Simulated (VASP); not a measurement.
## Run report: ZrPbO3, geometry relaxation (part 3 of 4)

Continued. System: ZrPbO3 (5 atoms in the cell). Method: Kohn-Sham DFT of a periodic cell, PBEsol, VASP PAW PBE potentials, recommended, no spin polarisation (VASP 6.6.1); cutoff 600 eV, 6×6×6 k-mesh, Gaussian smearing of 0.02 eV. The structure derives from a Materials Project entry.

Geometry of the input (Å; fractional positions):
```
4.1764  0.0000  0.0000
0.0000  2.9807  3.0670
0.0000  -2.9807  3.0670
Zr 0.5000  0.5069  0.5069
Pb 0.0000  0.9450  0.9450
O  0.5000  0.0320  0.5632
O  0.5000  0.5632  0.0320
O  0.0000  0.5599  0.5599
```

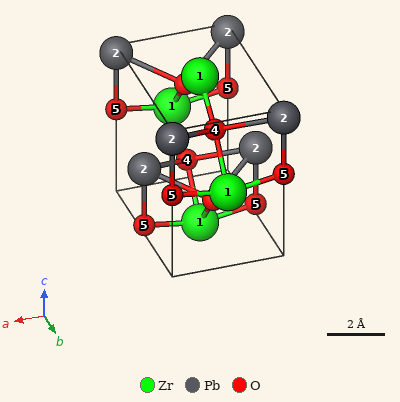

Figure 1. The starting structure (ball-and-stick view of the cell 2 times as large as that of the calculation, set on its symmetry axes, seen at an oblique angle; atoms are numbered from 1 in the order of the input).

Parts of OUTCAR, continued:
```
 Subroutine IBZKPT returns following result:
 ===========================================

 Found     52 irreducible k-points:

 Following reciprocal coordinates:
            Coordinates               Weight
  0.000000  0.000000  0.000000      1.000000
  0.166667  0.000000  0.000000      2.000000
  0.333333  0.000000  0.000000      2.000000
  0.500000  0.000000  0.000000      1.000000
  0.000000  0.166667  0.000000      4.000000
  0.166667  0.166667  0.000000      8.000000
  0.333333  0.166667  0.000000      8.000000
  0.500000  0.166667  0.000000      4.000000
  0.000000  0.333333  0.000000      4.000000
  0.166667  0.333333  0.000000      8.000000
  0.333333  0.333333  0.000000      8.000000
  0.500000  0.333333  0.000000      4.000000
  0.000000  0.500000  0.000000      2.000000
  0.166667  0.500000  0.000000      4.000000
  0.333333  0.500000  0.000000      4.000000
  0.500000  0.500000  0.000000      2.000000
  0.000000  0.166667  0.166667      2.000000
  0.166667  0.166667  0.166667      4.000000
  0.333333  0.166667  0.166667      4.000000
  0.500000  0.166667  0.166667      2.000000
  0.000000  0.333333  0.166667      4.000000
  0.166667  0.333333  0.166667      8.000000
  0.333333  0.333333  0.166667      8.000000
  0.500000  0.333333  0.166667      4.000000
 [... further k-points ...]
   k-points           NKPTS =     52   k-points in BZ     NKDIM =     52   number of bands    NBANDS=     26
   number of dos      NEDOS =    301   number of ions     NIONS =      5
   total plane-waves  NPLWV =  46656
   dimension x,y,z NGX =    36 NGY =   36 NGZ =   36
   dimension x,y,z NGXF=    72 NGYF=   72 NGZF=   72
   ions per type =               1   1   3
   NGX,Y,Z   is equivalent  to a cutoff of  14.33, 13.99, 13.99 a.u.
   NGXF,Y,Z  is equivalent  to a cutoff of  28.66, 27.99, 27.99 a.u.
 SYSTEM =  unknown system
   PREC   = accura    normal or accurate (medium, high low for compatibility)
   ISTART =      0    job   : 0-new  1-cont  2-samecut
   ICHARG =      2    charge: 1-file 2-atom 10-const
   ISPIN  =      1    spin polarized calculation?
   LNONCOLLINEAR =      F non collinear calculations
   LSORBIT =      F    spin-orbit coupling
   LASPH  =      T    aspherical Exc in radial PAW
   ENCUT  =  600.0 eV  44.10 Ry    6.64 a.u.   8.34  8.54  8.54*2*pi/ulx,y,z
   NELM   =    100;   NELMIN=  2; NELMDL= -5     # of ELM steps
   EDIFF  = 0.1E-06   stopping-criterion for ELM
   LREAL  =      F    real-space projection
   EDIFFG = -.5E-02   stopping-criterion for IOM
   NSW    =     90    number of steps for IOM
   IBRION =      2    ionic relax: 0-MD 1-quasi-New 2-CG
   NFREE  =      1    steps in history (QN), initial steepest desc. (CG)
   ISIF   =      3    stress and relaxation
   ISYM   =      2    0-nonsym 1-usesym 2-fastsym
   POTIM  = 0.5000    time-step for ionic-motion
   TEBEG  =    0.0;   TEEND  =   0.0 temperature during run
   PSTRESS=    0.0 pullay stress
   NELECT =      44.0000    total number of electrons
   NUPDOWN=      -1.0000    fix difference up-down
   EMIN   =  10.00;   EMAX   =-10.00  energy-range for DOS
   EFERMI =   0.00;   METHOD = LEGACY
   ISMEAR =     0;   SIGMA  =   0.02  broadening in eV -4-tet -1-fermi 0-gaus
   EFERMI_NEDOS =   21; number of points for ismear=-14 and -15
   IALGO  =     68    algorithm
   IMIX   =      4    mixing-type and parameters
     AMIX     =   0.40;   BMIX     =  1.00
     AMIX_MAG =   1.60;   BMIX_MAG =  1.00
  volume/ion in A,a.u.               =      15.27       103.06
  Fermi-wavevector in a.u.,A,eV,Ry     =   1.362302  2.574378 25.250611  1.855868
  Thomas-Fermi vector in A             =   2.488804
   LORBIT       =      0    0 simple, 1 ext, 2 COOP (PROOUT), +10 PAW based schemes
   GGA     = PS    functional components
   LHFCALC =     F    Hartree Fock is set to
   AEXX    =    0.0000 exact exchange contribution
   IVDW    =     0    specifies the selected vdW correction
   LEPSILON=     F    determine dielectric tensor
   LRPA    =     F    only Hartree local field effects (RPA)
 conjugate gradient relaxation of ions
 non-spin polarized calculation
 RMM-DIIS sequential band-by-band and
 Gauss-broadening in eV      SIGMA  =   0.02
  energy-cutoff  :      600.00
  volume of cell :       76.36
 maximum number of plane-waves:      2576
 NGX is ok and might be reduce to    36
   NGX = 17   NGY = 17   NGZ = 17

--------------------------------------- Ionic step        1  -------------------------------------------

 number of electron      43.9999996 magnetization

 Free energy of the ion-electron system (eV)
  ---------------------------------------------------
  ext. energy  EPLUGINS =         0.00000000
  ---------------------------------------------------
  free energy    TOTEN  =       -41.24404410 eV

  energy without entropy =      -41.24404410  energy(sigma->0) =      -41.24404410

------------------------ aborting loop because EDIFF is reached ----------------------------------------

  FORCE on cell =-STRESS in cart. coord.  units (eV):
  Direction    XX          YY          ZZ          XY          YZ          ZX
  --------------------------------------------------------------------------------------
  -------------------------------------------------------------------------------------
  Total       -3.3610132     -3.3812688     -3.3465308      0.0000000      0.0000000      0.0000000
  in kB      -70.5219137    -70.9469238    -70.2180410      0.0000000      0.0000000      0.0000000
  external PRESSURE =     -70.5622928 kB  Pullay stress =       0.0000000 kB

 VOLUME and BASIS-vectors are now :
 -----------------------------------------------------------------------------
  energy-cutoff  :      600.00
  volume of cell :       76.36
      direct lattice vectors                 reciprocal lattice vectors
     4.176356000  0.000000000  0.000000000     0.239443189  0.000000000  0.000000000
     0.000000000  2.980697000  3.066983000     0.000000000  0.167746000  0.163026662
     0.000000000 -2.980697000  3.066983000     0.000000000 -0.167746000  0.163026662

 POSITION                                       TOTAL-FORCE (eV/Angst)
 -----------------------------------------------------------------------------------
      2.08818      0.00000      3.10920         0.000000      0.000000      0.029461
      0.00000      0.00000      5.79673         0.000000      0.000000     -0.196815
      2.08818     -1.58311      1.82543         0.000000      0.130478      0.101320
      2.08818      1.58311      1.82543         0.000000     -0.130478      0.101320
      0.00000      0.00000      3.43444         0.000000      0.000000     -0.035286
 -----------------------------------------------------------------------------------
    total drift:                                0.000000      0.000001     -0.000226

  FREE ENERGIE OF THE ION-ELECTRON SYSTEM (eV)
  ---------------------------------------------------
  free  energy   TOTEN  =       -41.2440441018 eV

  energy  without entropy=      -41.2440441018  energy(sigma->0) =      -41.24404410

--------------------------------------- Ionic step        2  -------------------------------------------

 number of electron      44.0000001 magnetization

------------------------ aborting loop because EDIFF is reached ----------------------------------------

  FORCE on cell =-STRESS in cart. coord.  units (eV):
  Direction    XX          YY          ZZ          XY          YZ          ZX
  --------------------------------------------------------------------------------------
  -------------------------------------------------------------------------------------
  Total        4.2324540      4.0316868      4.2113681      0.0000000      0.0000000      0.0000000
  in kB       98.0443102     93.3935603     97.5558565      0.0000000      0.0000000      0.0000000
  external PRESSURE =      96.3312423 kB  Pullay stress =       0.0000000 kB

 VOLUME and BASIS-vectors are now :
 -----------------------------------------------------------------------------
  energy-cutoff  :      600.00
  volume of cell :       69.16
      direct lattice vectors                 reciprocal lattice vectors
     4.040921623  0.000000000  0.000000000     0.247468299  0.000000000  0.000000000
     0.000000000  2.883453919  2.967952861     0.000000000  0.173403153  0.168466288
     0.000000000 -2.883453919  2.967952861     0.000000000 -0.173403153  0.168466288

 POSITION                                       TOTAL-FORCE (eV/Angst)
 -----------------------------------------------------------------------------------
      2.02046      0.00000      3.01019         0.000000      0.000000      0.226069
      0.00000      0.00000      5.60037         0.000000      0.000000      0.733925
      2.02046     -1.52537      1.77122         0.000000     -0.500113     -0.442561
      2.02046      1.52537      1.77122         0.000000      0.500113     -0.442561
      0.00000      0.00000      3.32190         0.000000      0.000000     -0.074871
 -----------------------------------------------------------------------------------
    total drift:                                0.000000      0.000001      0.006231

  FREE ENERGIE OF THE ION-ELECTRON SYSTEM (eV)
  ---------------------------------------------------
  free  energy   TOTEN  =       -41.2131417470 eV

  energy  without entropy=      -41.2131417470  energy(sigma->0) =      -41.21314175

--------------------------------------- Ionic step        3  -------------------------------------------

 number of electron      43.9999992 magnetization

------------------------ aborting loop because EDIFF is reached ----------------------------------------

  FORCE on cell =-STRESS in cart. coord.  units (eV):
  Direction    XX          YY          ZZ          XY          YZ          ZX
  --------------------------------------------------------------------------------------
  -------------------------------------------------------------------------------------
  Total       -0.0473816     -0.1503980     -0.0521574      0.0000000      0.0000000      0.0000000
  in kB       -1.0409023     -3.3040176     -1.1458184      0.0000000      0.0000000      0.0000000
  external PRESSURE =      -1.8302461 kB  Pullay stress =       0.0000000 kB

 VOLUME and BASIS-vectors are now :
 -----------------------------------------------------------------------------
  energy-cutoff  :      600.00
  volume of cell :       72.93
      direct lattice vectors                 reciprocal lattice vectors
     4.112942024  0.000000000  0.000000000     0.243134961  0.000000000  0.000000000
     0.000000000  2.935165204  3.020614456     0.000000000  0.170348163  0.165529235
     0.000000000 -2.935165204  3.020614456     0.000000000 -0.170348163  0.165529235

 POSITION                                       TOTAL-FORCE (eV/Angst)
 -----------------------------------------------------------------------------------
      2.05647      0.00000      3.06283         0.000000      0.000000      0.103580
      0.00000      0.00000      5.70488         0.000000      0.000000      0.201595
      2.05647     -1.55613      1.80000         0.000000     -0.136193     -0.127672
      2.05647      1.55613      1.80000         0.000000      0.136193     -0.127672
      0.00000      0.00000      3.38177         0.000000      0.000000     -0.049830
 -----------------------------------------------------------------------------------
    total drift:                                0.000000      0.000001     -0.005567

  FREE ENERGIE OF THE ION-ELECTRON SYSTEM (eV)
  ---------------------------------------------------
  free  energy   TOTEN  =       -41.3246385134 eV

  energy  without entropy=      -41.3246385134  energy(sigma->0) =      -41.32463851

[... ionic steps 4 to 11 ...]

--------------------------------------- Ionic step       12  -------------------------------------------

 number of electron      44.0000000 magnetization

------------------------ aborting loop because EDIFF is reached ----------------------------------------

  FORCE on cell =-STRESS in cart. coord.  units (eV):
  Direction    XX          YY          ZZ          XY          YZ          ZX
  --------------------------------------------------------------------------------------
  -------------------------------------------------------------------------------------
  Total       -0.0047948      0.0072990      0.0010121      0.0000000      0.0000000      0.0000000
  in kB       -0.1062321      0.1617151      0.0224246      0.0000000      0.0000000      0.0000000
  external PRESSURE =       0.0259692 kB  Pullay stress =       0.0000000 kB

 VOLUME and BASIS-vectors are now :
 -----------------------------------------------------------------------------
  energy-cutoff  :      600.00
  volume of cell :       72.31
      direct lattice vectors                 reciprocal lattice vectors
     4.117560120  0.000000000  0.000000000     0.242862271  0.000000000  0.000000000
     0.000000000  2.930641426  2.996329842     0.000000000  0.170611115  0.166870814
     0.000000000 -2.930641426  2.996329842     0.000000000 -0.170611115  0.166870814

 POSITION                                       TOTAL-FORCE (eV/Angst)
 -----------------------------------------------------------------------------------
      2.05878      0.00000      3.04447         0.000000      0.000000     -0.006113
      0.00000      0.00000      5.69757         0.000000      0.000000      0.001253
      2.05878     -1.56190      1.76977         0.000000      0.002952      0.001236
      2.05878      1.56190      1.76977         0.000000     -0.002952      0.001236
      0.00000      0.00000      3.34127         0.000000      0.000000      0.002388
 -----------------------------------------------------------------------------------
    total drift:                                0.000000      0.000001      0.000083

  FREE ENERGIE OF THE ION-ELECTRON SYSTEM (eV)
  ---------------------------------------------------
  free  energy   TOTEN  =       -41.3326029736 eV

  energy  without entropy=      -41.3326029736  energy(sigma->0) =      -41.33260297

--------------------------------------- Ionic step       13  -------------------------------------------

 number of electron      44.0000000 magnetization

------------------------ aborting loop because EDIFF is reached ----------------------------------------

  FORCE on cell =-STRESS in cart. coord.  units (eV):
  Direction    XX          YY          ZZ          XY          YZ          ZX
  --------------------------------------------------------------------------------------
  -------------------------------------------------------------------------------------
  Total       -0.0049620      0.0043102     -0.0000602      0.0000000      0.0000000      0.0000000
  in kB       -0.1099362      0.0954936     -0.0013347      0.0000000      0.0000000      0.0000000
  external PRESSURE =      -0.0052591 kB  Pullay stress =       0.0000000 kB

 VOLUME and BASIS-vectors are now :
 -----------------------------------------------------------------------------
  energy-cutoff  :      600.00
  volume of cell :       72.32
      direct lattice vectors                 reciprocal lattice vectors
     4.117511702  0.000000000  0.000000000     0.242865126  0.000000000  0.000000000
     0.000000000  2.930752913  2.996297467     0.000000000  0.170604624  0.166872617
     0.000000000 -2.930752913  2.996297467     0.000000000 -0.170604624  0.166872617

 POSITION                                       TOTAL-FORCE (eV/Angst)
```

The PBEsol cell relaxation behind this (5 atoms in its input) took 15 min on one MPI rank of Intel Xeon 6975P-C (Granite Rapids). The command was `mpirun -np 1 vasp_std > vasp.out`. The host was shared with other jobs, which can slow a run.
